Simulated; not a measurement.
## Sb7Mo3: band-structure calculation (part 2 of 2)

Continued. System: Sb7Mo3 (20 atoms in the cell). Method: DFT LDA, scalar-relativistic, plane waves, PAW, no spin polarisation; cutoff 420 eV, 6×6×6 k-mesh, Gaussian smearing of 0.1 eV. The structure derives from a Materials Project entry.

Geometry of the input (Å; fractional positions):
```
-4.7408  4.7408  4.7408
4.7408  -4.7408  4.7408
4.7408  4.7408  -4.7408
Sb 0.7500  0.2500  0.5000
Sb 0.5000  0.2500  0.7500
Sb 0.5000  0.7500  0.2500
Sb 0.2500  0.5000  0.7500
Sb 0.7500  0.5000  0.2500
Sb 0.2500  0.7500  0.5000
Sb 0.3222  0.3222  0.3222
Sb -0.0000  -0.0000  0.3222
Sb 0.3222  0.0000  0.0000
Sb 0.0000  0.3222  -0.0000
Sb 0.6778  -0.0000  -0.0000
Sb -0.0000  0.6778  0.0000
Sb 0.0000  0.0000  0.6778
Sb 0.6778  0.6778  0.6778
Mo 0.3423  0.3423  -0.0000
Mo 0.0000  0.3423  0.3423
Mo 0.0000  0.6577  0.6577
Mo 0.6577  0.0000  0.6577
Mo 0.3423  -0.0000  0.3423
Mo 0.6577  0.6577  0.0000
```

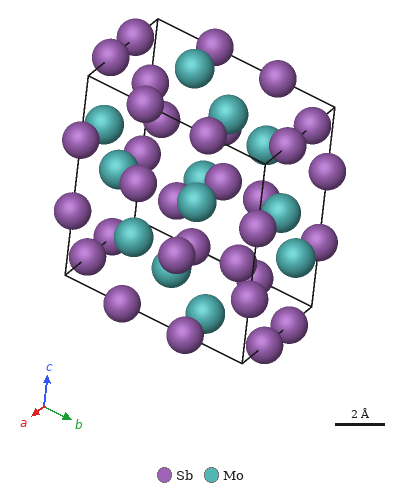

Fig. 1: The structure as given in the input (spheres-only view of the cell of the calculation, seen slightly off an axis). An atom can appear more than once, as a periodic image.

Output, continued
```
  k-point 1: bands = ["-45.7623", "-45.7620", "-45.7620", "-45.7418", "-45.7418", "-45.7417", "-20.0349", "-20.0286", "-20.0282", "-20.0147", "-20.0141", "-20.0140", "-20.0118", "-20.0118", "-20.0114", "-19.9878", "-19.9876", "-19.9875", "-19.9870", "-19.9869", "-19.9867", "-19.8057", "-19.8057", "-19.8056", "-14.3776", "-14.3399", "-14.3377", "-14.3367", "-14.3143", "-14.3138", "-14.3120", "-14.2860", "-14.2809", "-14.2540", "-14.2523", "-14.2453", "-14.2378", "-14.2294", "-14.2271", "-14.2068",
      "-14.2062", "-14.2042", "-14.2036", "-14.1968", "-14.1896", "-14.1895", "-14.1833", "-14.1810", "-14.1792", "-14.1725", "-14.1634", "-14.1630", "-14.1629", "-14.1464", "-14.1462", "-14.1457", "-14.1431", "-14.1426", "-14.1423", "-14.1014", "-14.1013", "-14.1012", "-14.0980", "-14.0980", "-14.0512", "-14.0508", "-14.0497", "-14.0486", "-14.0479", "-14.0478", "-14.0455", "-14.0436", "-14.0377", "-14.0365", "-14.0308", "-14.0298", "-14.0298", "-14.0293", "-14.0287", "-14.0267",
      "-14.0264", "-14.0203", "-14.0161", "-14.0092", "-14.0082", "-14.0068", "-14.0063", "-14.0042", "-14.0030", "-14.0011", "-14.0001", "-13.9867", "-13.9863", "-13.9858", "1.8551", "3.8798", "4.1165", "4.3334", "4.4899", "4.5208", "4.8256", "4.9180", "5.0484", "5.0725", "5.1084", "5.6041", "5.7438", "7.8627", "8.9369", "9.0776", "9.3762", "9.8826", "9.9208", "10.1407", "10.1631", "10.5298", "10.6129", "10.8037", "10.8445", "10.8555",
      "10.8890", "11.1109", "11.1397", "11.6717", "11.9487", "12.0109", "12.2359", "12.6300", "12.6993", "12.8008", "12.9228", "12.9342", "12.9577", "13.1122", "13.1147", "13.3173", "13.3509", "13.4952", "13.5947", "13.6401", "13.6560", "13.6572", "13.7560", "13.7748", "13.9062", "13.9152", "14.2204", "14.2935", "14.3747", "15.6213", "16.0036", "16.0342", "16.4000", "16.4416", "16.5085", "16.6736", "16.7503", "16.8645", "17.2053", "17.3836",
      "17.4131", "17.4459", "17.4757", "17.6021", "17.6319", "17.6568", "17.7933", "18.1181", "18.1271", "18.1504", "18.4786", "18.5879", "18.6402", "19.3113", "19.3362", "19.3722", "19.4617", "19.5790", "19.6204", "19.7407", "19.7539", "20.1480", "20.5950", "20.7498", "21.0331", "21.0639", "21.1751", "21.4947", "21.5418", "21.7295", "22.0191", "22.1393", "22.6840", "22.9378", "23.1424", "23.4612", "23.6897"]
  k-point 2: bands = ["-45.7622", "-45.7620", "-45.7620", "-45.7418", "-45.7418", "-45.7417", "-20.0338", "-20.0300", "-20.0285", "-20.0153", "-20.0135", "-20.0134", "-20.0122", "-20.0122", "-20.0108", "-19.9883", "-19.9875", "-19.9873", "-19.9872", "-19.9869", "-19.9862", "-19.8058", "-19.8057", "-19.8056", "-14.3703", "-14.3483", "-14.3397", "-14.3369", "-14.3118", "-14.3106", "-14.3039", "-14.2973", "-14.2871", "-14.2555", "-14.2508", "-14.2458", "-14.2359", "-14.2309", "-14.2307", "-14.2079",
      "-14.2047", "-14.2015", "-14.1977", "-14.1908", "-14.1888", "-14.1884", "-14.1877", "-14.1800", "-14.1796", "-14.1751", "-14.1647", "-14.1637", "-14.1628", "-14.1463", "-14.1458", "-14.1456", "-14.1419", "-14.1413", "-14.1407", "-14.1033", "-14.1030", "-14.1025", "-14.0983", "-14.0982", "-14.0532", "-14.0527", "-14.0507", "-14.0498", "-14.0474", "-14.0474", "-14.0443", "-14.0403", "-14.0402", "-14.0368", "-14.0318", "-14.0306", "-14.0293", "-14.0288", "-14.0270", "-14.0251",
      "-14.0247", "-14.0208", "-14.0150", "-14.0108", "-14.0086", "-14.0072", "-14.0033", "-14.0030", "-14.0022", "-13.9993", "-13.9977", "-13.9893", "-13.9884", "-13.9864", "2.1298", "3.2077", "3.8756", "4.1893", "4.3563", "4.3799", "4.8528", "5.0092", "5.3634", "5.4042", "5.6732", "5.6939", "6.0074", "7.2428", "8.7574", "9.0679", "9.5548", "9.5848", "9.9358", "10.0942", "10.2871", "10.3751", "10.5356", "10.7757", "10.7900", "10.8938",
      "11.1511", "11.3521", "11.4297", "11.6728", "11.9208", "12.1508", "12.1889", "12.2981", "12.6689", "12.6697", "12.8602", "12.9678", "13.0412", "13.1653", "13.2084", "13.3044", "13.3139", "13.4987", "13.5069", "13.5692", "13.5738", "13.8165", "13.9353", "14.0536", "14.0604", "14.0751", "14.1539", "14.2488", "14.3435", "15.8195", "16.0031", "16.0410", "16.2015", "16.2991", "16.4886", "16.4922", "16.5670", "16.8844", "16.9888", "17.0343",
      "17.1551", "17.3198", "17.3813", "17.4880", "17.4883", "17.6091", "17.7023", "17.8233", "18.0421", "18.3344", "18.5099", "18.5314", "18.8371", "19.0409", "19.0857", "19.1946", "19.5014", "19.8298", "19.9321", "19.9458", "20.0478", "20.1331", "20.4000", "20.7875", "21.0704", "21.4223", "21.6797", "21.8605", "21.9345", "22.1012", "22.2436", "22.3461", "22.7266", "22.8028", "23.3314", "23.3506", "23.6732"]
  k-point 15: bands = ["-45.7621", "-45.7621", "-45.7621", "-45.7418", "-45.7418", "-45.7418", "-20.0324", "-20.0324", "-20.0265", "-20.0170", "-20.0170", "-20.0170", "-20.0091", "-20.0091", "-20.0091", "-19.9873", "-19.9873", "-19.9873", "-19.9872", "-19.9872", "-19.9872", "-19.8057", "-19.8057", "-19.8057", "-14.3571", "-14.3571", "-14.3571", "-14.3227", "-14.3227", "-14.3191", "-14.2720", "-14.2720", "-14.2720", "-14.2716", "-14.2716", "-14.2716", "-14.2343", "-14.2215", "-14.2215", "-14.2215",
      "-14.2073", "-14.2073", "-14.2073", "-14.1901", "-14.1901", "-14.1901", "-14.1897", "-14.1897", "-14.1642", "-14.1642", "-14.1642", "-14.1611", "-14.1611", "-14.1484", "-14.1484", "-14.1484", "-14.1372", "-14.1372", "-14.1372", "-14.1049", "-14.1049", "-14.1049", "-14.0994", "-14.0994", "-14.0563", "-14.0483", "-14.0483", "-14.0483", "-14.0460", "-14.0460", "-14.0460", "-14.0460", "-14.0335", "-14.0335", "-14.0335", "-14.0313", "-14.0313", "-14.0313", "-14.0258", "-14.0258",
      "-14.0232", "-14.0232", "-14.0181", "-14.0181", "-14.0040", "-14.0040", "-14.0040", "-14.0036", "-14.0036", "-14.0036", "-13.9942", "-13.9849", "-13.9849", "-13.9849", "3.1540", "3.2570", "3.2570", "3.2570", "3.8423", "3.8423", "5.3183", "5.3183", "5.3183", "5.4693", "6.1474", "6.1474", "6.1474", "6.8065", "9.4609", "9.9307", "9.9307", "9.9307", "9.9882", "9.9882", "9.9882", "10.3188", "10.3188", "10.3188", "10.8193", "10.8193",
      "11.6101", "11.6310", "11.6310", "11.6310", "11.7854", "11.7854", "11.7854", "11.9537", "11.9537", "12.8077", "12.8077", "12.8077", "12.8495", "12.8495", "12.8495", "13.1866", "13.1866", "13.2322", "13.2322", "13.5601", "13.5601", "13.5601", "14.1563", "14.1563", "14.1563", "14.4380", "14.4380", "14.4380", "14.7443", "15.6778", "15.8207", "16.1260", "16.1260", "16.1260", "16.3194", "16.6991", "16.6991", "16.6991", "16.8842", "16.8842",
      "16.8842", "17.0992", "17.0992", "17.0992", "17.6669", "17.6669", "17.6669", "17.9820", "17.9820", "18.6278", "18.6278", "18.6278", "18.8477", "18.8477", "18.8477", "19.3488", "19.3488", "20.1209", "20.1209", "20.1209", "20.3818", "20.3818", "21.2164", "21.2164", "21.2164", "21.4515", "22.5305", "22.6426", "22.6426", "23.2652", "23.2652", "23.2652", "23.3323", "23.3323", "23.3323", "23.8306", "24.0489"]
--- Löwdin populations: 20 sites ---
  site symbol       q [e]
     0     Sb     14.8879
     1     Sb     14.8879
     2     Sb     14.8879
     3     Sb     14.8879
     4     Sb     14.8879
     5     Sb     14.8879
     6     Sb     14.7676
     7     Sb     14.7676
     8     Sb     14.7676
     9     Sb     14.7676
    10     Sb     14.7676
    11     Sb     14.7676
    12     Sb     14.7676
    13     Sb     14.7676
    14     Mo     14.2328
    15     Mo     14.2328
    16     Mo     14.2328
    17     Mo     14.2328
    18     Mo     14.2328
    19     Mo     14.2328
  spilling = 0.003863 (of n_electrons = 294.000000)
```

File populations.tsv
```
# site	symbol	l	j	q
# orbitals = lowdin
# n_electrons = 294.000000
# spilling = 0.003863
0	Sb	0_5S	-	1.638116
0	Sb	1_5P	-	3.254062
0	Sb	2_4D	-	9.995677
1	Sb	0_5S	-	1.638116
1	Sb	1_5P	-	3.254062
1	Sb	2_4D	-	9.995677
2	Sb	0_5S	-	1.638116
2	Sb	1_5P	-	3.254062
2	Sb	2_4D	-	9.995677
3	Sb	0_5S	-	1.638116
3	Sb	1_5P	-	3.254062
3	Sb	2_4D	-	9.995677
4	Sb	0_5S	-	1.638116
4	Sb	1_5P	-	3.254062
4	Sb	2_4D	-	9.995677
5	Sb	0_5S	-	1.638116
5	Sb	1_5P	-	3.254062
5	Sb	2_4D	-	9.995677
6	Sb	0_5S	-	1.610077
6	Sb	1_5P	-	3.162010
6	Sb	2_4D	-	9.995499
7	Sb	0_5S	-	1.610077
7	Sb	1_5P	-	3.162010
7	Sb	2_4D	-	9.995499
8	Sb	0_5S	-	1.610077
8	Sb	1_5P	-	3.162010
8	Sb	2_4D	-	9.995499
9	Sb	0_5S	-	1.610077
9	Sb	1_5P	-	3.162010
9	Sb	2_4D	-	9.995499
10	Sb	0_5S	-	1.610077
10	Sb	1_5P	-	3.162010
10	Sb	2_4D	-	9.995499
11	Sb	0_5S	-	1.610077
11	Sb	1_5P	-	3.162010
11	Sb	2_4D	-	9.995499
12	Sb	0_5S	-	1.610077
12	Sb	1_5P	-	3.162010
12	Sb	2_4D	-	9.995499
13	Sb	0_5S	-	1.610077
13	Sb	1_5P	-	3.162010
13	Sb	2_4D	-	9.995499
14	Mo	0_4S	-	1.959421
14	Mo	0_5S	-	0.551248
14	Mo	1_4P	-	5.987802
14	Mo	2_4D	-	5.734291
15	Mo	0_4S	-	1.959421
15	Mo	0_5S	-	0.551248
15	Mo	1_4P	-	5.987802
15	Mo	2_4D	-	5.734291
16	Mo	0_4S	-	1.959421
16	Mo	0_5S	-	0.551248
16	Mo	1_4P	-	5.987802
16	Mo	2_4D	-	5.734291
17	Mo	0_4S	-	1.959421
17	Mo	0_5S	-	0.551248
17	Mo	1_4P	-	5.987802
17	Mo	2_4D	-	5.734291
18	Mo	0_4S	-	1.959421
18	Mo	0_5S	-	0.551248
18	Mo	1_4P	-	5.987802
18	Mo	2_4D	-	5.734291
19	Mo	0_4S	-	1.959421
19	Mo	0_5S	-	0.551248
19	Mo	1_4P	-	5.987802
19	Mo	2_4D	-	5.734291
```

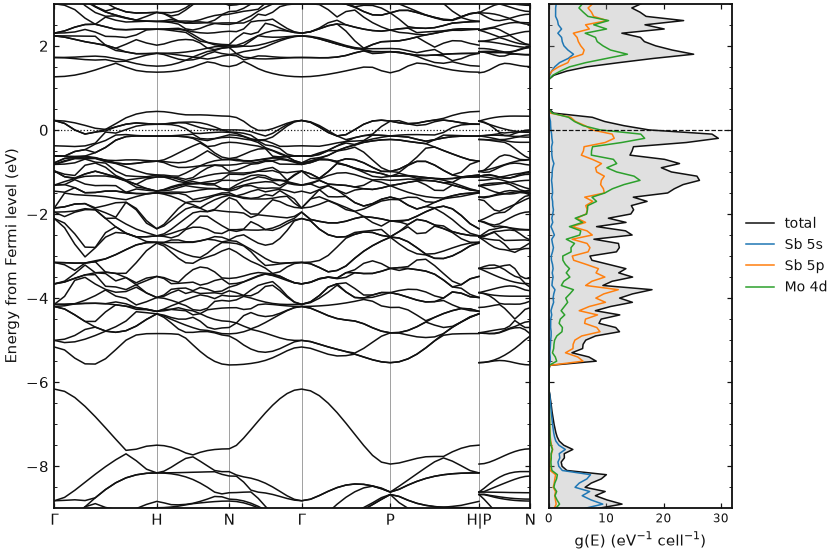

Fig. 2: Band structure along Γ–H–N–Γ–P–H|P–N and density of states (projected on Löwdin-orthogonalised atomic shells), with energies from the Fermi level. Bands cross the Fermi level: a metal at this level of theory.

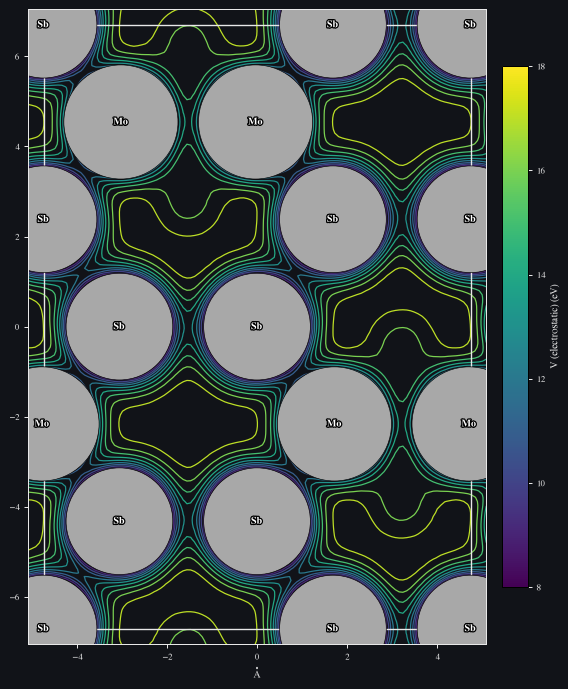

Fig. 3: Electrostatic potential energy of an electron on the (11̄0) plane of the conventional cell. Grey discs, where drawn, cover atomic cores. Atoms in the plane: Sb and Mo. Outside the cores the potential energy rises away from the atoms and is highest about 2.5 Å from the nearest atoms; outside the discs it spans about 10 eV, and its zero is arbitrary. Core electrons are frozen (PAW), so the fields are smoothed inside the atomic spheres.

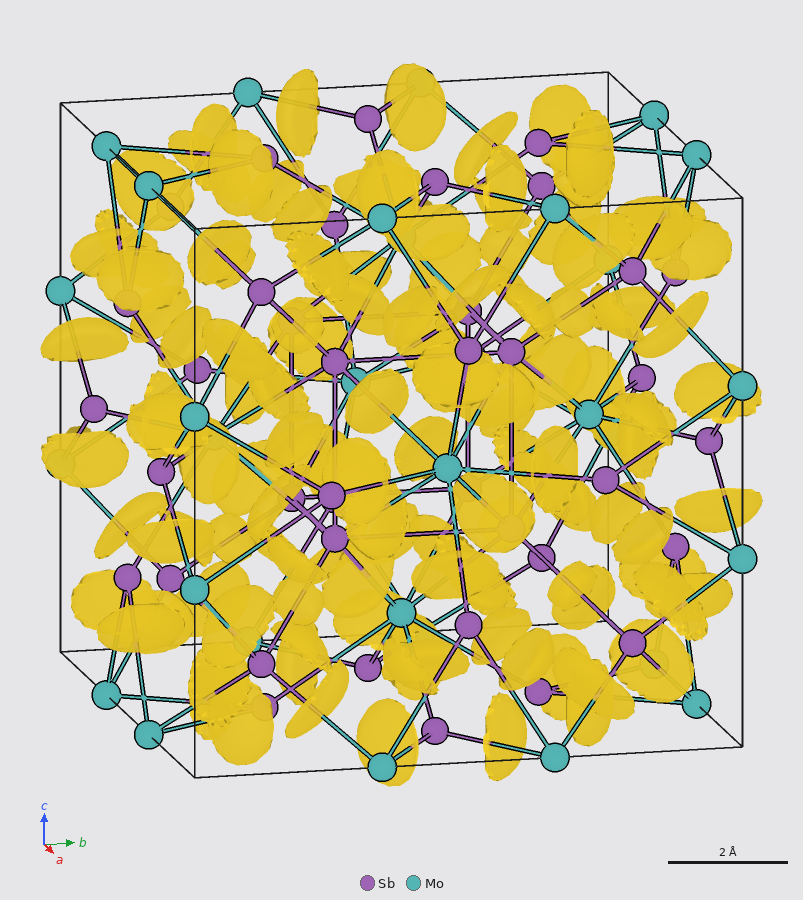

Fig. 4: Isosurface of the ELF at 0.5 (yellow), seen at an oblique angle. Only the valence region is drawn (cores and ρ < 0.01 e/Å³ removed). Sticks mark near contacts. The outline is the cell set on symmetry axes. Profiles from the grid: Sb–Mo (2.76 Å): the ELF is about 0.50 at the midpoint (metallic bonding. Sb–Sb (2.92 Å): the ELF is about 0.55 at the midpoint, as expected for nearly free electrons, as in a simple metal.

Key numbers

```tsv
quantity	value
outcome	converged
space group (tolerance 0.01 Å)	Im-3m (229)
electrons treated	294
free energy	−117759.9252 eV
Fermi energy	14.305 eV
gap on the k-point mesh	none (metallic)
pressure	0.00 GPa
largest force (length of the vector)	0.002 eV/Å
wall time	2 min (CPU time 15 min)
peak memory	5.2 GiB
```

Hardware: 8 threads of Intel Xeon at 2.5 GHz (Skylake/Cascade Lake). The host was shared, and the program was a development build.
